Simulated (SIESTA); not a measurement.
# A series of single points on Zr3S2

System: Zr3S2 (R32, 5 atoms in the cell).
Method: Kohn-Sham DFT of a periodic cell, LDA, PseudoDojo 0.4 standard, converted to PSML, no spin polarisation (SIESTA 5.4.2).

The 7 runs differ only in the geometry, by an even scaling of the cell at fixed fractional positions. The structure derives from a Materials Project entry.

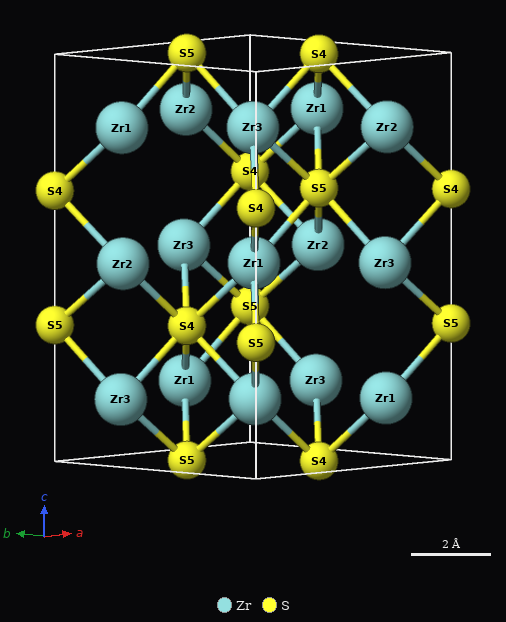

Figure 1. The structure of run 4 (ball-and-stick view of the cell 3 times as large as that of the calculation, set on its symmetry axes, seen at an oblique angle; atoms are numbered from 1 in the order of the input). An atom can appear more than once, as a periodic image.

### Input of run 4
```
SystemName                      Zr3S2
SystemLabel                     Zr3S2
NumberOfSpecies                 2
NumberOfAtoms                   5
%block ChemicalSpeciesLabel
  1  40 Zr
  2  16 S
%endblock ChemicalSpeciesLabel

LatticeConstant                 1.0 Ang
%block LatticeVectors
     2.9025379727     1.6757810799     3.4877732718
    -2.9025379727     1.6757810799     3.4877732718
     0.0000000000    -3.3515621597     3.4877732718
%endblock LatticeVectors
AtomicCoordinatesFormat         Fractional
%block AtomicCoordinatesAndAtomicSpecies
     0.8387270000     0.5000000000     0.1612730000  1  Zr
     0.5000000000     0.1612730000     0.8387270000  1  Zr
     0.1612730000     0.8387270000     0.5000000000  1  Zr
     0.6650230000     0.6650230000     0.6650230000  2  S
     0.3349770000     0.3349770000     0.3349770000  2  S
%endblock AtomicCoordinatesAndAtomicSpecies

%block kgrid.MonkhorstPack
    4   0   0  0.0
    0   4   0  0.0
    0   0   4  0.0
%endblock kgrid.MonkhorstPack
XC.Functional                   LDA
XC.Authors                      PW92
PAO.BasisSize                   DZP
PAO.EnergyShift                 0.003 Ry
Mesh.Cutoff                     800 Ry
OccupationFunction              FD
ElectronicTemperature           0.05 eV
MaxSCFIterations                120
SCF.MustConverge                false
SCF.Mixer.Method                Pulay
SCF.Mixer.Weight                0.25
SCF.Mixer.History               8
SCF.DM.Tolerance                5.0e-05
SCF.H.Tolerance                 1.0e-03 eV
WriteForces                     true
Charge.Mulliken                 end
%block PAO.Basis
  Zr 5
  n=4 0 2
    3.504 0.000
  n=5 0 2
    8.951 0.000
  n=4 1 2
    4.065 0.000
  n=5 1 1
    8.951
  n=4 2 2
    7.326 0.000
%endblock PAO.Basis
```

Command:
```bash
siesta < Zr3S2.fdf > Zr3S2.out 2>&1
```

Lattice vectors (Å) and fractional positions of run 4:
```
   2.902538    1.675781    3.487773
  -2.902538    1.675781    3.487773
   0.000000   -3.351562    3.487773
Zr  0.838727  0.500000  0.161273
Zr  0.500000  0.161273  0.838727
Zr  0.161273  0.838727  0.500000
S   0.665023  0.665023  0.665023
S   0.334977  0.334977  0.334977
```

Run 2 differs from it as follows:
```diff
-     2.9025379727     1.6757810799     3.4877732718
-    -2.9025379727     1.6757810799     3.4877732718
-     0.0000000000    -3.3515621597     3.4877732718
+     2.8633096778     1.6531326133     3.4406354222
+    -2.8633096778     1.6531326133     3.4406354222
+     0.0000000000    -3.3062652264     3.4406354222
```

### Results, with one run withheld

```tsv
run	volume per atom (Å³)	free energy per atom, from the lowest run given (meV)	pressure (GPa)
1	19.136	0.00	1.75
2	19.543	?	?
3	19.950	5.58	−3.74
4	20.358	18.09	−6.05
5	20.765	36.18	−8.13
6	21.172	59.24	−9.98
7	21.579	86.77	−11.64
```

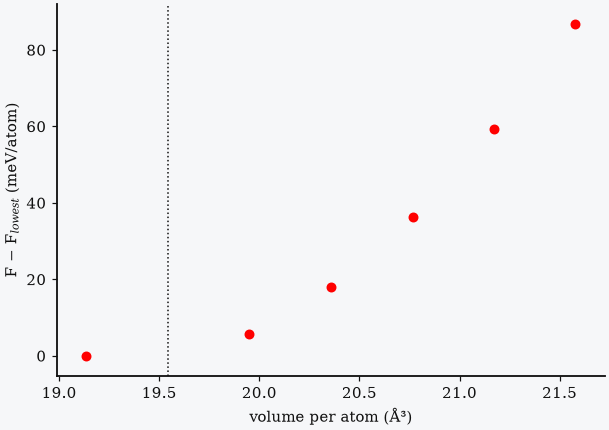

Figure 2. Free energy per atom of the runs given; the dotted line marks run 2.

What should run 2 give?

A cubic polynomial in V^(−2/3) (the Birch–Murnaghan form), fitted to the 6 runs given, misses them by at most 0.01 meV per atom. With x = V^(−2/3) − 0.13365 Å⁻², it reads F = 22.405 − 9512.8 x + 9.4975e+05 x² + 9.9608e+05 x³ (meV per atom). At run 2 it gives −0.69 meV per atom, and the run itself gives −0.69. The slope of the fit gives a pressure −dF/dV of −1.15 GPa there, and the run prints −1.15 GPa. The fit has its minimum at 19.376 Å³ per atom, where V d²F/dV² gives 136 GPa. Cell shape and fractional positions are held, so this is the stiffness under even scaling; the relaxed bulk modulus wasn't computed.

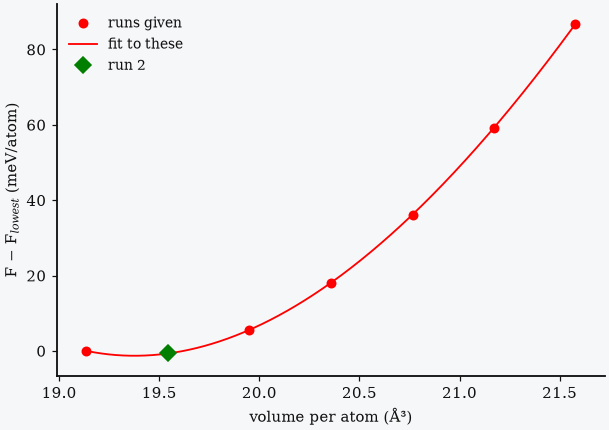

Figure 3. The fit and the withheld run.

### Some lines of the output (run 2)
```
[...]
outcell: Cell volume (Ang**3)        :     97.7161
stepf: Fermi-Dirac step function
siesta: Etot    =     -4743.671724
siesta: FreeEng =     -4743.684413
        iscf     Eharris(eV)        E_KS(eV)     FreeEng(eV)     dDmax    Ef(eV) dHmax(eV)
siesta: E_KS(eV) =            -4744.2252
siesta: E_KS - E_eggbox =     -4744.2252
siesta: Etot    =     -4744.225166
siesta: FreeEng =     -4744.241907
siesta:         Fermi =      -5.793414
siesta: Cell volume =         97.716054 Ang**3
    Orbital volume contribution        =           6.569690 eV
```

Notes: Points of doubt noted for this run: mulliken charges mean little with such far-reaching orbitals. With a small basis of atomic orbitals these values can differ much from converged plane-wave results.

Time and hardware: 7 timed runs behind this (LDA single point; inputs of 5 atoms) took 2 to 2.2 min of wall time each (median 2.1 min), on one thread of Arm Neoverse V1. Launch command of the longest: `siesta Zr3S2.fdf > Zr3S2.out 2>&1`. The hosts were shared with other jobs, which can slow a run.
